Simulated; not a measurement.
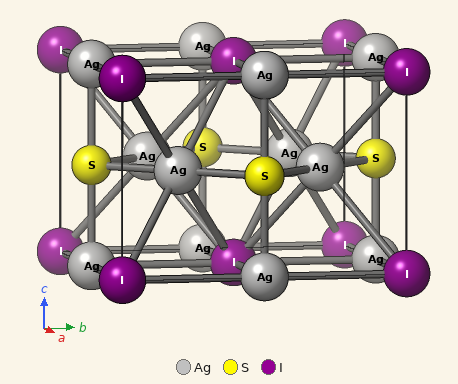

This ball-and-stick model is shown slightly off an axis. The edges of the conventional unit cell are marked.

Ag3SI, space group Cmmm (No. 65), a = 6.907 Å, b = 7.122 Å, c = 4.960 Å, α = 90.00°, β = 90.00°, γ = 90.00°. Origin of the cell: a structure based on an entry of the Crystallography Open Database. The cell was then strained or its atoms displaced on purpose. A calculation with the program used it as input.

This one geometry was computed with an electronic-structure code (DFT, plane waves, PAW) at three levels of theory: PBE, HSE06 and r2SCAN. It was relaxed with r2SCAN and then strained.

How does the band gap change with the level of theory?

Answer. PBE: a gap of 0.66 eV, indirect; r2SCAN: a gap of 1.15 eV, indirect; HSE06: a gap of 1.68 eV, indirect.

Collect the results in a table.

Answer.
| level | cutoff (eV) | k-mesh of the run's cell | gap (eV) | pressure (GPa) |
| --- | --- | --- | --- | --- |
| PBE | 420 | 6×6×6 | 0.66 | 0.9 |
| HSE06 | 420 | 4×4×4 | 1.68 | 0.9 |
| r2SCAN | 500 | 6×6×6 | 1.15 | 0.0 |

Gaps are taken on the k-mesh, the band path or extra points of each run.

Wall time of the runs with 5 atoms in the input: PBE single point, 5.9 s; r2SCAN single point, 15 s; HSE06 single point, 81 s. They ran on 4 threads of Arm Neoverse V1. This isn't a like-for-like benchmark. The hosts were shared with other jobs. The program was a development build.
